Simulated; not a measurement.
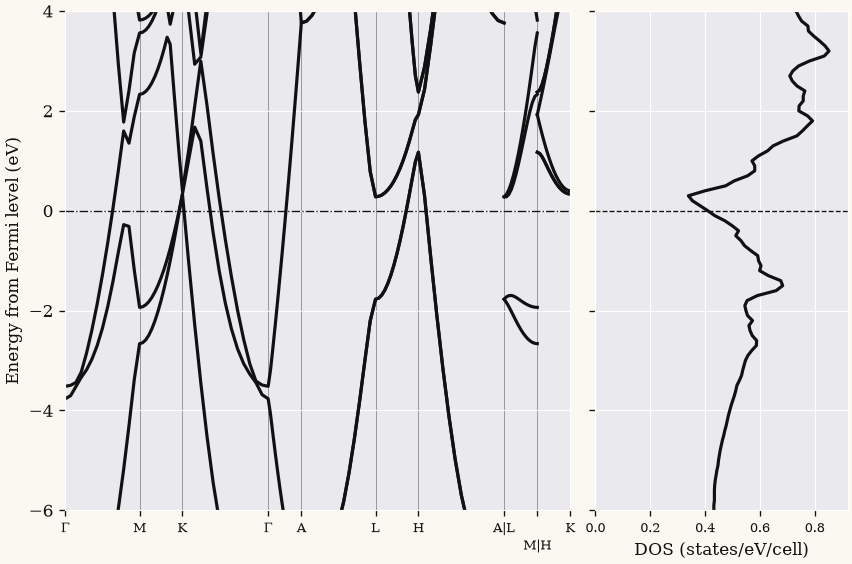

Band structure and density of states. Energies are counted from the Fermi level.

**Which of these calculations gave it?**
A. Zn, space group P6_3/mmc, 2 atoms in the cell; PBE
B. Te₂Mo, space group P2_1/m, 6 atoms in the cell; LDA
C. MnSe, space group Fm-3m, 2 atoms in the cell; PBEsol

A. A metal: 3 bands cross the Fermi level along this path. Bands cross the Fermi level on Γ–M, M–K, K–Γ, Γ–A, L–H and H–A, and not on A–L, L–M and H–K. At L the nearest levels lie 1.77 eV below and 0.28 eV above the Fermi level. A hexagonal (primitive) lattice: the path Γ–M–K–Γ–A–L–H–A|L–M|H–K runs through the special points of its Brillouin zone.

Computed with an electronic-structure code: DFT PBE, scalar-relativistic, plane waves, PAW, no spin polarisation, 18×18×8 k mesh, Gaussian smearing of 0.1 eV.

Cost: 3 timed runs behind this (inputs of 2 to 6 atoms) needed 23 s to 16 min of wall time each, on one thread of various Arm Neoverse and Intel Xeon processors. The hosts were shared, so the times are rough. The program was a development build.
